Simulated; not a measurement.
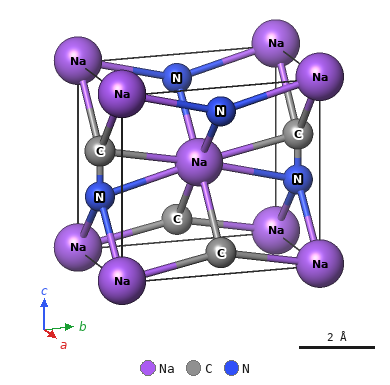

Crystal structure, ball-and-stick style, seen slightly off an axis. Lines trace the edges of the conventional unit cell.

NaCN, space group Imm2 (No. 44), a = 3.69 Å, b = 5.61 Å, c = 5.19 Å, α = 90.00°, β = 90.00°, γ = 90.00°.

Computational set-up: DFT PBE, scalar-relativistic, plane waves, PAW, a basis cut at 420 eV, k-points about 0.26 Å⁻¹ apart, Gaussian smearing of 0.05 eV, no spin polarisation.

What is the band gap, if any?

Answer. An insulator at this level, with a gap of 4.85 eV on the k-mesh (the true edges may lie between mesh points, so the gap can be somewhat smaller).

Would the cell expand or shrink if it could?

Answer. The computed pressure is -9.9 GPa (stretched: it would shrink). The stress isn't hydrostatic: its largest component is 28.5 GPa in size.

It goes back to a structure listed in the Materials Project. The cell was then strained or its atoms displaced on purpose. It was run through an electronic-structure code as a DFT input.

At this level of theory the cell isn't at rest (stretched, at -10 GPa and forces up to 6.9 eV/Å), so its distances can differ from those at equilibrium, the more so the softer the solid.

Run time: the PBE single point behind this (3 atoms in its input) needed 1.5 s of wall time on one thread (processor not recorded). The program was a development build.
